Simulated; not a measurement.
```
Eu Ge Ir
1.0
     4.55004    0.00000    0.00000
     0.00000    4.55004    0.00000
     0.00000    0.00000   10.27181
Eu Ge Ir
2 6 2
Direct
  0.00000 0.00000 0.00012
  0.50000 0.50000 0.50012
  0.50000 0.00000 0.24555
  0.00000 0.50000 0.74555
  0.00000 0.50000 0.24555
  0.50000 0.00000 0.74555
  0.00000 0.00000 0.58375
  0.50000 0.50000 0.08375
  0.00000 0.00000 0.34764
  0.50000 0.50000 0.84764
```

Space group I4mm; a structure from a database of computed crystals, not necessarily the ambient phase; started from the EuGe3Ir prototype, which need not be the ambient phase; changed on purpose from its base cell (volume × 1.040); computed pressure about −3 GPa in this cell; Hubbard U of 6 eV on Eu f only; spin-polarised.

Theory: DFT PBE+U, scalar-relativistic, plane waves, PAW.

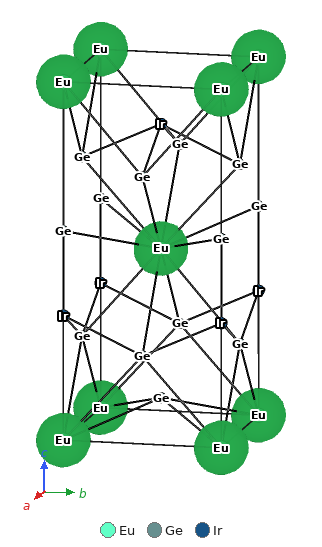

EuGe3Ir. Isosurfaces of the spin density (up minus down) at +0.6 (green) and −0.6 e/Å³ (red), seen slightly off an axis. Sticks mark near contacts.

The density is the valence pseudo-density of a PAW calculation; it isn't the true density close to the nuclei.

Q: Where is the spin, and how is it ordered?

A: The spin density sits on Eu: +6.9 μB (×2) in one cell of 10 atoms: parallel moments, as they must be, since the calculation's own cell holds one magnetic site. The cell of the calculation (5 atoms) carries 7.0 μB of net spin moment. Only one sign reaches the isovalue.

The PBE+U fixed-volume relaxation behind this (5 atoms in its input) took 30 s of wall time on 4 threads of AMD EPYC 9R45 (Zen 5), with a peak memory of 1 GiB. The command was `dft run input.yaml --threads 4 --pin off --max-ram 7168MiB --backend cpu --events-out ev --progress --plain --runs-dir out`. The host was shared with other jobs. The program was a development build.
